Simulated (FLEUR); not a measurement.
System: C, space group P6_3/mmc (No. 194), 8 atoms in the cell.

```
C
1.0
     2.52210    0.00000    0.00000
    -1.26105    2.18420    0.00000
     0.00000    0.00000    8.23710
C
8
Direct
  0.66667 0.33333 0.84375
  0.33333 0.66667 0.34375
  0.66667 0.33333 0.65625
  0.33333 0.66667 0.15625
  0.00000 0.00000 0.90625
  0.00000 0.00000 0.40625
  0.00000 0.00000 0.59375
  0.00000 0.00000 0.09375
```

Computed with FLEUR: PW91, all-electron, no spin polarisation, no spin-orbit coupling, 12×12×4 k mesh.

What does the calculation give for the electronic structure? The path is Γ–M–K–Γ–A–L–H–A|L–M|K–H.

An insulator. The gap along this path is 4.47 eV and indirect, from the valence-band top at Γ to the conduction-band bottom between Γ and M; the smallest direct gap is 5.22 eV, at Γ. At M the lowest conduction band lies only 0.04 eV higher. Two bands meet at the valence-band top at Γ: it is doubly degenerate (spin aside). The top valence band spans 5.1 eV and the lowest conduction band 2.5 eV. The direct gaps are 7.43 eV at M, 10.33 eV at K and 8.51 eV at L.

LDA, GGA and most meta-GGA functionals understate gaps. This is a hexagonal form of diamond, not graphite.

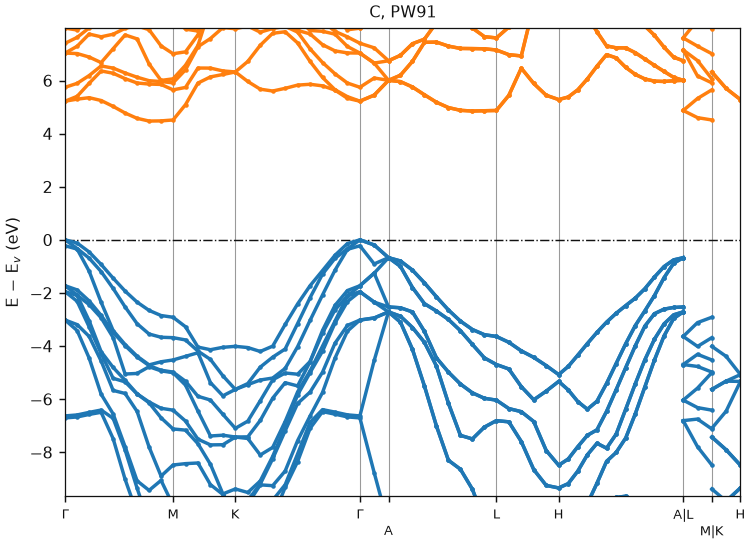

Band structure. Energies are counted from the top of the valence band.

Timing: the PW91 band structure behind this (8 atoms in its input) took 4 min on one thread of Arm Neoverse V1. Command: `inpgen -f crystal.txt -profile fastHighL; fleur_MPI; fleur_MPI (bands)`. The host was shared with other jobs, which can slow a run.
